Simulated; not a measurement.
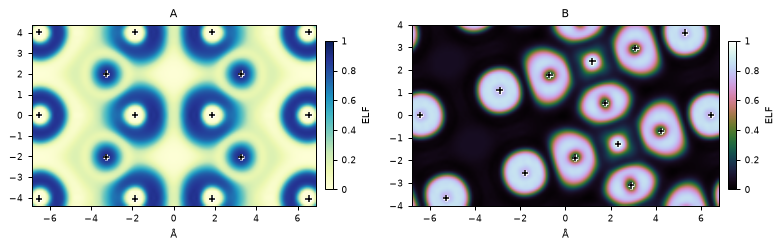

The electron localisation function of 2 systems, each on a plane through atoms (crosses mark nuclei in the plane).

Level of theory: DFT PBE+U, scalar-relativistic, plane waves, PAW.

System 1: Ca₂CuO₃, the (010) plane of the cell of the magnetic structure. Space group Immm; Hubbard U of 8 eV on Cu d only; spin-polarised.

```yaml
crystal:
  lattice:
    - [0.00005, 3.82935, 12.29896]
    - [-3.27817, -0.00002, -0.00001]
    - [-0.00004, -7.65811, -0.00018]
  atoms:
    - { symbol: Ca, position: [0.84999, 0.50000, 0.67503] }
    - { symbol: Ca, position: [0.34999, 0.00000, 0.67503] }
    - { symbol: Ca, position: [0.84999, 0.50000, 0.17503] }
    - { symbol: Ca, position: [0.34999, 0.00000, 0.17503] }
    - { symbol: Ca, position: [0.15001, 0.50000, 0.32497] }
    - { symbol: Ca, position: [0.65001, 0.00000, 0.32497] }
    - { symbol: Ca, position: [0.15001, 0.50000, 0.82497] }
    - { symbol: Ca, position: [0.65001, 0.00000, 0.82497] }
    - { symbol: Cu, position: [0.50000, 0.50000, 0.50000] }
    - { symbol: Cu, position: [0.00000, 0.00000, 0.50000] }
    - { symbol: Cu, position: [0.50000, 0.50000, 0.00000] }
    - { symbol: Cu, position: [0.00000, 0.00000, 0.00000] }
    - { symbol: O, position: [0.66209, 0.50000, 0.58109] }
    - { symbol: O, position: [0.16209, 0.00000, 0.58109] }
    - { symbol: O, position: [0.66209, 0.50000, 0.08109] }
    - { symbol: O, position: [0.16209, 0.00000, 0.08109] }
    - { symbol: O, position: [0.33791, 0.50000, 0.41891] }
    - { symbol: O, position: [0.83791, 0.00000, 0.41891] }
    - { symbol: O, position: [0.33791, 0.50000, 0.91891] }
    - { symbol: O, position: [0.83791, 0.00000, 0.91891] }
    - { symbol: O, position: [0.50000, 0.50000, 0.75000] }
    - { symbol: O, position: [0.00000, 0.00000, 0.75000] }
    - { symbol: O, position: [0.50000, 0.50000, 0.25000] }
    - { symbol: O, position: [0.00000, 0.00000, 0.25000] }
```

System 2: BaMn₂P₂, the (11̄0) plane of the calculation cell with its axes reversed. Space group I4/mmm; Hubbard U of 1 eV on Mn d only; spin-polarised.

### Which map belongs to which system?

Panel A is system 2, BaMn₂P₂: the plane holds Ba, Mn and P. Mn–P (2.45 Å): the ELF peaks at about 0.80 in the valence shell of P, 0.9 Å from its nucleus, and is about 0.50 at the midpoint. Panel B is system 1, Ca₂CuO₃: the plane holds Ca, Cu and O. Cu–O (1.91 Å): the ELF peaks at about 0.80 in the valence shell of O, 0.6 Å from its nucleus, and is about 0.20 at the midpoint: no localised pair shows between them.

Wall-clock times: PBE+U single point (20 atoms), 1.7 min; PBE+U cell relaxation (12 atoms), 2 min. They ran on 8 threads of Arm Neoverse V1. Launch command: `dft run input.yaml --threads 8 --pin off --max-ram 16384MiB --backend cpu --events-out ev --progress --plain --runs-dir out`. This isn't a like-for-like benchmark. The hosts were shared, so the times are rough. The program was a development build.
